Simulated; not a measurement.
Ga15HgAs16 (cell with a defect)

The calculation's input:

```
crystal:
  lattice:
    - [5.6578590329, 5.6578590329, -5.6578590329]
    - [-5.6578590329, -5.6578590329, -5.6578590329]
    - [-5.6578590329, 5.6578590329, 5.6578590329]
  atoms:
    - { symbol: Hg, position: [0.25, 0.5, 0.25], spin: 0.2 }
    - { symbol: Ga, position: [0.5, 0.25, 0.25] }
    - { symbol: Ga, position: [0.75, 0.0, 0.25] }
    - { symbol: Ga, position: [0.75, 0.5, 0.75] }
    - { symbol: Ga, position: [0.0, 0.5, 0.5] }
    - { symbol: Ga, position: [0.25, 0.25, 0.5] }
    - { symbol: Ga, position: [0.5, 0.0, 0.5] }
    - { symbol: Ga, position: [0.75, 0.75, 0.5] }
    - { symbol: Ga, position: [1.0, 0.75, 0.25] }
    - { symbol: Ga, position: [0.5, 0.5, 0.0] }
    - { symbol: Ga, position: [0.75, 0.25, 0.0] }
    - { symbol: Ga, position: [0.0, 0.25, 0.75] }
    - { symbol: Ga, position: [0.25, 1.0, 0.75] }
    - { symbol: Ga, position: [0.5, 0.75, 0.75] }
    - { symbol: Ga, position: [0.0, 0.0, 0.0] }
    - { symbol: Ga, position: [0.25, 0.75, 0.0] }
    - { symbol: As, position: [0.25, 0.5, 0.0], spin: 0.2 }
    - { symbol: As, position: [0.5, 0.25, 0.0] }
    - { symbol: As, position: [0.75, 0.0, 0.0] }
    - { symbol: As, position: [0.75, 0.5, 0.5] }
    - { symbol: As, position: [0.0, 0.5, 0.25], spin: 0.2 }
    - { symbol: As, position: [0.25, 0.25, 0.25], spin: 0.2 }
    - { symbol: As, position: [0.5, 0.0, 0.25] }
    - { symbol: As, position: [0.75, 0.75, 0.25] }
    - { symbol: As, position: [0.0, 0.75, 0.0] }
    - { symbol: As, position: [0.5, 0.5, 0.75] }
    - { symbol: As, position: [0.75, 0.25, 0.75] }
    - { symbol: As, position: [0.0, 0.25, 0.5] }
    - { symbol: As, position: [0.25, 0.0, 0.5] }
    - { symbol: As, position: [0.5, 0.75, 0.5], spin: 0.2 }
    - { symbol: As, position: [0.0, 0.0, 0.75] }
    - { symbol: As, position: [0.25, 0.75, 0.75] }
  host:
    lattice:
      - [0.0, 2.8289295164, 2.8289295164]
      - [2.8289295164, 0.0, 2.8289295164]
      - [2.8289295164, 2.8289295164, 0.0]
    atoms:
      - { symbol: Ga, position: [0.0, 0.0, 0.0] }
      - { symbol: As, position: [0.25, 0.25, 0.25] }
basis:
  ecutwfc: 420
  xc_grid: 2
kpoints:
  mp_grid: { grid: [2, 2, 2], shift: [0.5, 0.5, 0.5] }
hamiltonian:
  xc: pbesol
scf:
  occupations: { method: gaussian, width: 0.02 }
  lower_state_search: "off"
output:
  forces: true
  stress: false
  eigenvalues: true
  populations: true
  charged_corrections:
    defect_position: [0.25, 0.5, 0.25]
    epsilon: [[16.1865, 0.0, 0.0], [0.0, 16.1865, 0.0], [0.0, 0.0, 16.1865]]
  write_density: true
  write_potential: true
  elf: true
  volumetric_format: npy
magnetization:
  spin_polarized: true
relax:
  adjacent_minimum: "off"
  f_tol: 0.03
  max_steps: 40
```

Run with:

```sh
dft run input.yaml --threads 8 --pin off --max-ram 16384MiB --backend cpu --events-out ev --progress --plain --runs-dir out
```

The fields are those of the run's last geometry, not of the input's.

Spin-polarised.

Level of theory: DFT PBEsol, scalar-relativistic, plane waves, PAW.

Core electrons are frozen (PAW), and the valence fields are smoothed inside the atomic spheres.

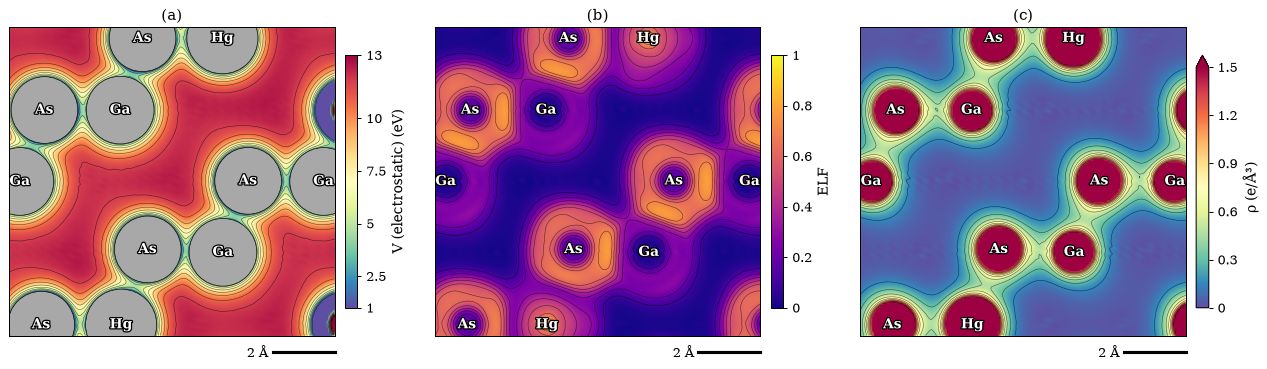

Figure 1. (a) electrostatic potential (local pseudopotential plus Hartree) felt by an electron; (b) ELF; (c) valence pseudo-density on the (11̄0) plane of the calculation cell. Grey discs cover the atomic cores in the potential map.

> Interpret the plot.

The plane passes through Hg, Ga and As nuclei.
Ga–As (2.43 Å): ρ is about 0.5 e/Å³ halfway; the ELF peaks at about 0.80 between the atoms.
Hg–As (2.58 Å): ρ at the midpoint is about 0.47 e/Å³; the ELF is about 0.40 at the midpoint and 0.25 at its lowest between the atoms.
The density dies away to nearly zero in the voids.
The features right at Hg lie inside the PAW spheres, where the map follows smoothed inner orbitals and isn't to be read closely.
Outside the cores the potential energy rises away from the atoms and is highest about 2.3 Å from the nearest atoms; its zero is arbitrary.

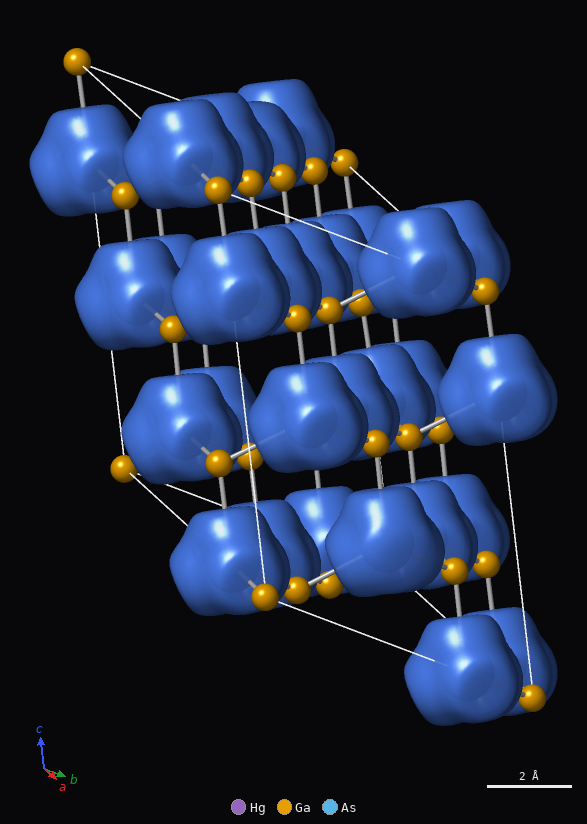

Figure 2. Isosurface of the electron localisation function at 0.55 (blue), seen slightly off an axis. Core shells and regions of very low density are left out. Sticks mark near contacts.

> Where are the electrons localised?

The ELF exceeds this value in 16 regions on As in which the atom's valence shell and bonds are merged, counted in one cell of 32 atoms. Any copies at cell faces, edges or corners count once.

> Does the calculation make it a metal, or give it a gap?

It has no gap at the Fermi level in this calculation.

Timing: the PBEsol relaxation behind this (32 atoms in its input) took 2.5 min (wall time) on 8 threads of Arm Neoverse N1, with a peak memory of 4 GiB. The machine was shared, so the time is rough. The program was a development build.
